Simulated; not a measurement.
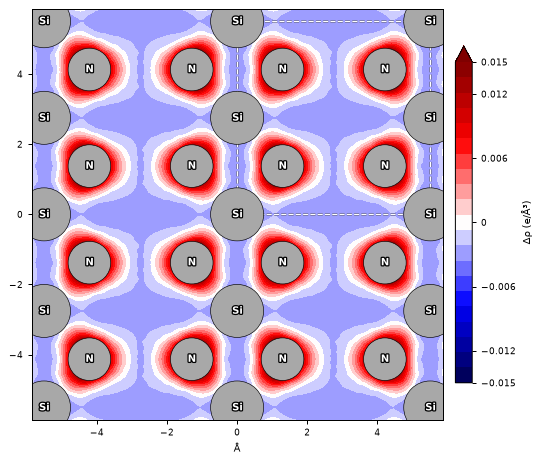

Si$_{3}$N$_{4}$. Difference of the valence pseudo-densities of two functionals at the same geometry, on the (110) plane of the calculation cell: PBE less PBEsol.

Space group Fd-3m; a cell that goes back to a database of computed crystals (as listed there, or changed since), not necessarily the ambient phase.

Both computed with an electronic-structure code (plane waves, PAW), on the same k-point mesh. Grey discs cover the atomic cores.

> What does the difference map show?

Against PBEsol, PBE gives more density around N (+0.004 e/Å³ on average at 0.8 Å from the nucleus) and less density in the space between the atoms (−0.002 e/Å³ on average).

Timing: two timed runs behind this (inputs of 14 atoms) needed 18 s of wall time each, on 4 threads of Intel Xeon at 2.5 GHz (Skylake/Cascade Lake). The hosts were shared, so the times are rough. The program was a development build.
